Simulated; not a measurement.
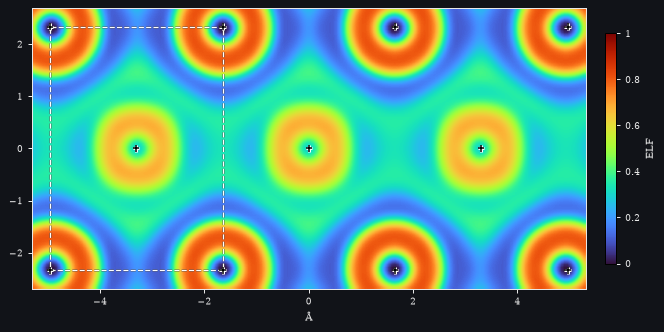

The electron localisation function on a plane through atoms (crosses mark nuclei in the plane).

Method: DFT, PBEsol, PAW with the program's default frozen-core files, scalar-relativistic.

Candidates:
A. ScIn3, a = 4.55 Å, b = 4.55 Å, c = 4.55 Å, α = 90.00°, β = 90.00°, γ = 90.00°. Space group Pm-3m; computed pressure about −4 GPa in this cell.
B. ZrIr, a = 3.31 Å, b = 3.31 Å, c = 3.31 Å, α = 90.00°, β = 90.00°, γ = 90.00°. Space group Pm-3m; computed pressure about −7 GPa in this cell; computed without spin polarisation.
C. AlN, a = 3.14 Å, b = 3.14 Å, c = 4.98 Å, α = 90.00°, β = 90.00°, γ = 120.00°. Space group P6₃mc; changed on purpose from its base cell (equal xx and yy strain of +1 %, PAW files); computed pressure about −3 GPa in this cell.

Which system is this?

Candidate B: ZrIr on the (110) plane of the conventional cell, which holds Zr and Ir. Zr–Ir (2.86 Å): the ELF is about 0.30 at the midpoint; no localised pair shows between them.

Timing: 3 timed runs behind this (inputs of 2 to 4 atoms) needed 2.7 to 6 s of wall time each, on one thread of Intel Xeon 6975P-C (Granite Rapids) or Intel Xeon Platinum 8488C (Sapphire Rapids). The hosts were shared, so the times are rough. The program was a development build.
